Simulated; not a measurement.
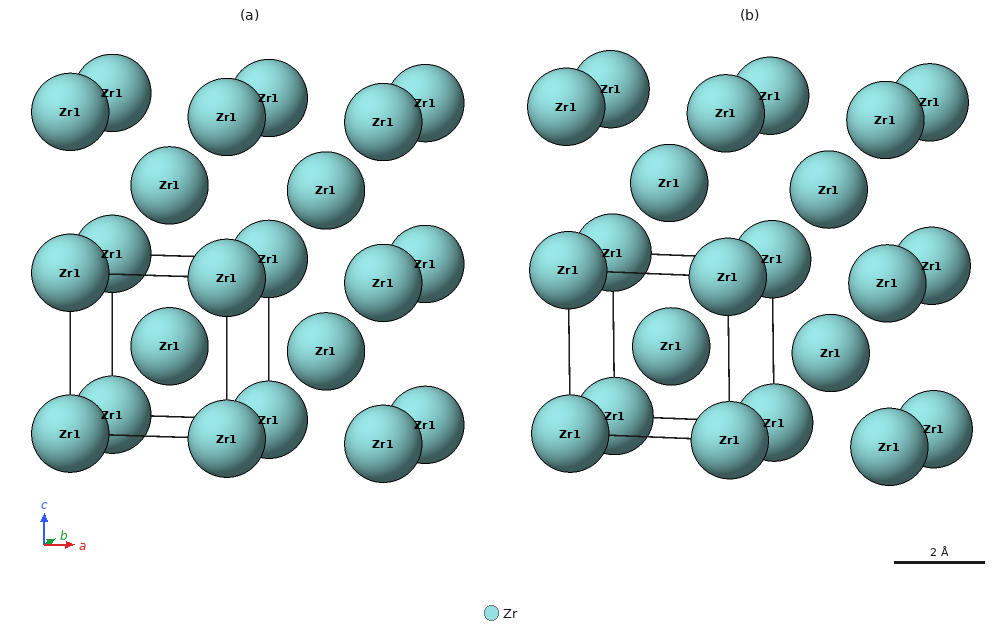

Left: a symmetric starting cell of Zr. Right: the same structure after one change, at the same scale. A spheres-only model of the conventional cell (2 times the calculation's cell), repeated 2 × 1 × 2 with one cell outlined, seen slightly off an axis. Lengths and directions refer to the drawn axes.

All numbers below come from an electronic-structure code, DFT PBEsol, scalar-relativistic, plane waves, PAW. Settings: plane-wave cutoff 420 eV; k-point mesh 15 × 15 × 15; occupations gaussian; smearing width 0.1 eV; no spin polarisation.

Which change leads from the left to the right?

The cell is strained by +3.7 % along [1 1 −1] and +0.7 % across it (volume +5.1 %), the atoms keeping their fractional coordinates. No relaxation follows. The starting cell wasn't computed here and needn't be at equilibrium, so the pressure needn't be due to the change alone.

And its effect?

Some distances before and after: Zr–Zr 3.135 → 3.167 to 3.250 Å. The space group (tolerance 0.01 Å) goes from Im-3m (No. 229) to R-3m (No. 166). The pressure is −10.0 GPa (not all of it need come from the change, since the unchanged cell can be under pressure at this level too). The principal stresses (compression positive) are −11.1 GPa along [1 1 −1] and −9.4 GPa across it. All forces vanish by symmetry.

The PBEsol single point behind this needed 2.3 s of wall time on one thread (processor not recorded). The program was a development build.
